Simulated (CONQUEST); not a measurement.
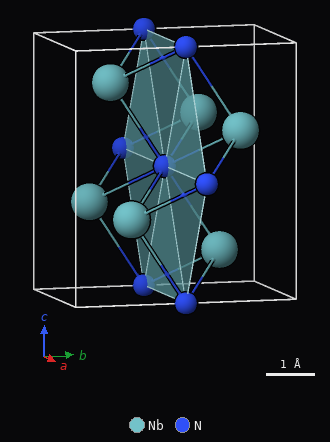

**Figure 1.** The structure (polyhedral view of the cell of the calculation, seen slightly off an axis; polyhedra are completed across the faces of the cell).

**Nb2N: density-of-states run**

The run: density-of-states run of Nb2N (6 atoms in the cell). Method and program: Kohn-Sham DFT of a periodic cell, PBE with D2, PseudoDojo NC PBE, no spin polarisation (CONQUEST 1.3).

The structure derives from a Materials Project entry.

## Input file
```
IO.Title Nb2N
IO.Coordinates coords.dat
IO.FractionalAtomicCoords F
IO.Iprint 2
IO.Iprint_init 1
General.NumberOfSpecies 2
General.PseudopotentialType hamann
General.DistanceUnits A
General.DFT_D2 T
AtomMove.TypeOfRun static
AtomMove.FullStress T
Grid.GridCutoff 250
DM.SolutionMethod diagon
Diag.MPMesh T
Diag.GammaCentred F
Diag.MPMeshX 8
Diag.MPMeshY 6
Diag.MPMeshZ 5
Diag.kT 0.00367493
minE.SCTolerance 1e-6
SC.MaxIters 100
IO.AtomChargeOutput T
SC.WaveDependentMetric T
IO.writeDOS T
IO.write_proj_DOS T
IO.DumpChargeDensity T
IO.DumpTotPot T
%block ChemicalSpeciesLabel
1 92.910 Nb
2 14.010 N
%endblock
```

Run as:
```bash
Conquest, then PostProcessCQ with the Process lines added to Conquest_input
```

## Log
```
Simulation cell dimensions:     3.1574 A  x     4.8567 A  x     5.4688 A

      Atomic coordinates (A )
         Atom         X         Y         Z  Species
            1    0.0000    6.8612    6.8897        1
            2    2.9833    6.8612    1.7224        1
            3    0.0000    2.3167    3.4449        1
            4    2.9833    2.3167    8.6121        1
            5    0.0000    4.5889    0.0000        2
            6    2.9833    4.5889    5.1673        2

         Monkhorst-Pack mesh:   8 x   6 x   5
         Monkhorst-Pack mesh shift:     0.000000   0.000000   0.000000
        This calculation includes non-local pseudopotentials,
         with a maximum core radius of      8.30698119

    Job title: Nb2N
    Job to be run: static calculation

    Ground state search:
      Support functions represented with PAO basis
      1:1 PAO to SF mapping
      Non-spin-polarised electrons
      Solving for the K matrix using diagonalisation
      Using Fermi-Dirac smearing

    Integration grid size:     48 x   72 x   80

    Integration grid spacing:  0.066 A  x 0.067 A  x 0.068 A

    Number of species:  2
    --------------------------------------------------------
    |   #  mass (au)  Charge (e)  SF Rad (A )  NSF  Label  |
    --------------------------------------------------------
    |   1     92.910      13.000        4.512   19  Nb     |
    |   2     14.010       5.000        3.008   13  N      |
    --------------------------------------------------------
          SCF tolerance:                 0.00000100
          SCF iterations:               100

    The functional used will be GGA PBE96

           radial cut-off to be used is taken to be max PAO cut-off radius for this species:    8.306981

           greatest ang. mom. for making density from PAOs:  2

           radial cut-off to be used is taken to be max PAO cut-off radius for this species:    5.483972

           greatest ang. mom. for making density from PAOs:  2
    Minimum blocs/proc is     4320. Maximum blocs/proc is     4320
    set_atom_dens: In set_atomic_density, electrons :      62.000000000000
 matrix_size & matrix_size_padH =          102         102

    Screened ion int: energy:    -198.094667726827 Ha

    new_SC_potl: Starting.  Tolerance:  0.10000E-05

    PulayMixSC: Starting Pulay mixing, A_up =  0.500 A_dn =  0.500
    PulayMixSC: Spin non-polarised calculation.
    PulayMixSC: with wave dependent metric, q1 =  0.100
          Harris-Foulkes Energy            :      -270.372936216477854 Ha
          GroundState Energy (E-(1/2)TS)   :      -270.374443931545898 Ha
          Free Energy (E-TS)               :      -270.375951646613885 Ha
          DFT Total Energy                 :      -269.553740049855207 Ha
          Total number of electrons        :        61.999999999998565
    PulayMixSC: Pulay iteration     1 residual:              0.62915E-02
          Harris-Foulkes Energy            :      -270.283035940871059 Ha
          GroundState Energy (E-(1/2)TS)   :      -270.284584587083543 Ha
          Free Energy (E-TS)               :      -270.286133233296027 Ha
          DFT Total Energy                 :      -269.476955822626280 Ha
          Total number of electrons        :        62.000036965094942
    PulayMixSC: Pulay iteration     2 residual:              0.60178E-02
          Harris-Foulkes Energy            :      -270.112262941826884 Ha
          GroundState Energy (E-(1/2)TS)   :      -270.113747867671691 Ha
          Free Energy (E-TS)               :      -270.115232793516498 Ha
          DFT Total Energy                 :      -270.084172407928804 Ha
          Total number of electrons        :        62.000043956655624
    PulayMixSC: Pulay iteration     3 residual:              0.10081E-02
          Harris-Foulkes Energy            :      -270.105950468186677 Ha
          GroundState Energy (E-(1/2)TS)   :      -270.107450011398839 Ha
          Free Energy (E-TS)               :      -270.108949554611002 Ha
          DFT Total Energy                 :      -270.098031639179283 Ha
          Total number of electrons        :        62.000058733707078
    PulayMixSC: Pulay iteration     4 residual:              0.67000E-03
          Harris-Foulkes Energy            :      -270.104028739879709 Ha
          GroundState Energy (E-(1/2)TS)   :      -270.105536544818335 Ha
          Free Energy (E-TS)               :      -270.107044349756961 Ha
          DFT Total Energy                 :      -270.103935377827440 Ha
          Total number of electrons        :        62.000065747920701
    PulayMixSC: Pulay iteration     5 residual:              0.83199E-04
          Harris-Foulkes Energy            :      -270.104004239720211 Ha
          GroundState Energy (E-(1/2)TS)   :      -270.105507772267572 Ha
          Free Energy (E-TS)               :      -270.107011304814932 Ha
          DFT Total Energy                 :      -270.103980259941238 Ha
          Total number of electrons        :        62.000066012225638
    PulayMixSC: Pulay iteration     6 residual:              0.29833E-04
          Harris-Foulkes Energy            :      -270.103997404608094 Ha
          GroundState Energy (E-(1/2)TS)   :      -270.105501363857229 Ha
          Free Energy (E-TS)               :      -270.107005323106421 Ha
          DFT Total Energy                 :      -270.103997322818827 Ha
          Total number of electrons        :        62.000067200460002
    PulayMixSC: Pulay iteration     7 residual:              0.20935E-05
          Harris-Foulkes Energy            :      -270.103997402875962 Ha
          GroundState Energy (E-(1/2)TS)   :      -270.105501345319965 Ha
          Free Energy (E-TS)               :      -270.107005287763911 Ha
          DFT Total Energy                 :      -270.103997401871709 Ha
          Total number of electrons        :        62.000067404234493
    PulayMixSC: Pulay iteration     8 residual:              0.58762E-06
    PulayMixSC: Reached SCF tolerance of  0.58762E-06 after      8 iterations
      | Number of electrons      =        62.000067
      |* band energy as 2Tr[K.H] =       -62.733985867032843 Ha
      |  screened ion-ion energy =      -198.094667726826543 Ha
      |  Ha correction           =         2.906047220048857 Ha
      |  XC correction           =       -12.076387324849467 Ha
      | GS Energy as E-(1/2)TS   =      -270.105501345319965 Ha
      | Free Energy as E-TS      =      -270.107005287763911 Ha
      |* Harris-Foulkes energy   =      -270.103997402875962 Ha
      |* DFT total energy        =      -270.103997401871709 Ha
      |  estimated accuracy      =        -0.000000001004253 Ha
    get_E_and_F: Change in energy during last step of electronic optimisation:  0.17321E-08

    BIBLIOGRAPHY: Please consider citing the following references in the conquest.bib file

    CONQUEST:         Bowler2002pt, Miyazaki2004, Nakata2020
    Basis:            Bowler2019
    DM:               Bowler:2006xr
    Pseudopotentials: Hamann2013, Bowler2019
    XC functional:    Perdew1996
```

## File coords.dat
```
    3.1574200600     0.0000000000     0.0000000000
    0.0000000000     4.8566930000     0.0000000000
    0.0000000000     0.0000000000     5.4688119650
6
  0.0000000000   3.6307665529   3.6458746452 1 T T T
  1.5787100300   3.6307665529   0.9114686627 1 T T T
  0.0000000000   1.2259264471   1.8229373198 1 T T T
  1.5787100300   1.2259264471   4.5573433023 1 T T T
  0.0000000000   2.4283465000   0.0000000000 2 T T T
  1.5787100300   2.4283465000   2.7344059825 2 T T T
```

## File PostProcessCQ.log
```
CONQUEST charge density conversion and STM image simulation

D. R. Bowler (UCL) and A. Nakata (NIMS)

  Creating projected density of states (pDOS); also generating DOS

  Calculating density of states (DOS)
    Reading k-points from eigenvalues file, not setting from input file
    Fermi level:     -0.20138 Ha   (=    -5.480 eV)
  Reading bands between   -0.100E+13Ha and    0.100E+13Ha
  Bands     1 to   102 were written out by CONQUEST
  DOS lower limit set by user:     -0.65140 Ha
  DOS upper limit set by user:      0.14860 Ha
  Sigma set by user:     0.003000 Ha
  Dividing DOS into   301 bins of width     0.002747 Ha
 iDOS_low is    17.999999928000040
  DOS between      -0.663 Ha and Ef integrates to       26.000 electrons
  DOS between      -0.663 Ha and       0.161 Ha integrates to       60.188 electrons

  Calculating projected density of states (DOS)
    Resolving in l
    Producing pDOS for all atoms in cell
  Opening block file: hilbert_make_blk.dat
  Original run on        1 processors
  Results of integrating pDOS between      -0.663 and       0.161 Ha (electrons per atom).
       Atom       Total        l=0        l=1        l=2
          1       4.435      0.216      0.641      3.578
          2       4.435      0.216      0.641      3.578
          3       4.435      0.216      0.641      3.578
          4       4.435      0.216      0.641      3.578
          5       4.131      0.015      4.018      0.098
          6       4.131      0.015      4.018      0.098
  Integrated pDOS:      26.000 electrons
```

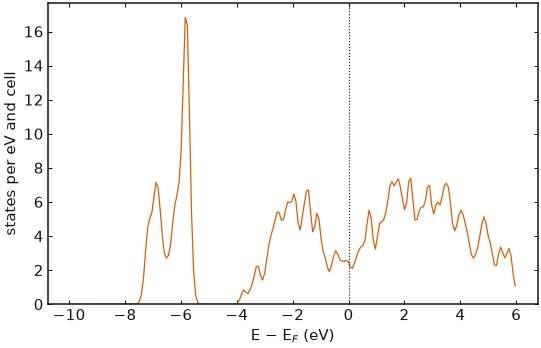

**Figure 2.** Density of states from the levels on the mesh of the run, whose fine structure reflects that mesh, with energies from the Fermi level of the run. At the top of the window the curve may fall because the computed bands end.

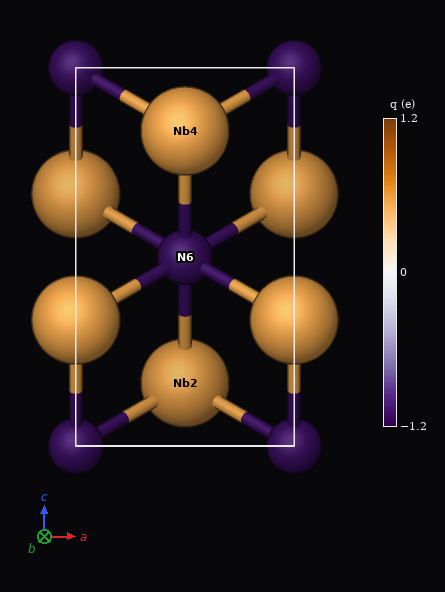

**Figure 3.** Mulliken charges, as the colour of each atom (ball-and-stick view of the cell of the calculation, along the b axis; atoms are numbered from 1 in the order of the input). By element: Nb +0.55 and N −1.10 e.

## Summary

- outcome: converged
- space group (tolerance 0.01 Å): P-3m1 (164)
- electrons treated: 62
- free energy: −7349.9860 eV
- Fermi energy of the self-consistent step: −5.480 eV
- gap on the k-point mesh: none (metallic)
- hardware: 1 thread of Intel Xeon (Granite Rapids), 16 GiB of memory available, shared host
- wall time: 3.2 min
- peak memory: 2.9 GiB

## Remarks

Settings chosen away from the usual ones: Diag.GammaCentred set to F; SC.WaveDependentMetric set to T. Points of doubt noted for this run: output prints bohr positions as angstrom.
